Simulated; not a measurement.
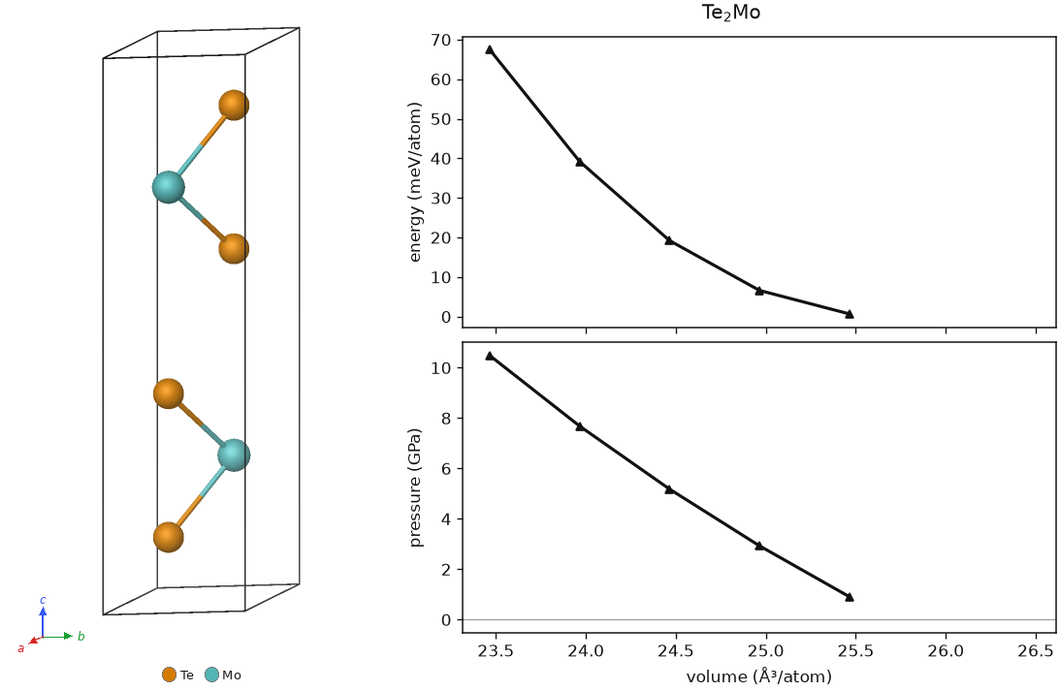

The figure shows the energy and pressure against volume for Te₂Mo, space group P6_3/mmc (No. 194). The conventional cell is drawn beside the plot.

Cell as given: a = 3.518 Å, b = 3.518 Å, c = 13.974 Å, α = 90.00°, β = 90.00°, γ = 120.00°; 6 atoms.

Computed with an electronic-structure code: plane-wave DFT, no spin polarisation; energies at scaled volumes of the given cell, shape and fractions fixed, counted from the fit's minimum, third-order Birch-Murnaghan fit. Level: PBE.

k mesh 9×9×2; occupations Fermi–Dirac; smearing width 0.05 eV; potentials built-in PAW; wave cutoff 420 eV; density cutoff 1680 eV.

The points at volume 25.96 Å³/atom and 26.46 Å³/atom are left out of the plot. What values does the calculation give there?

```
volume (Å³/atom)  energy (meV/atom)  pressure (GPa)
           25.96               0.72           -0.90
           26.46               6.10           -2.52
```

Keep in mind: the atomic fractions, and in a volume scan the shape, are frozen while scaling, which makes layered, chain and framework solids too stiff.

The PBE equation of state behind this (6 atoms in its input) needed 37 s on 2 threads of Arm Neoverse V1. The host was shared, so the time is rough. The program was a development build.
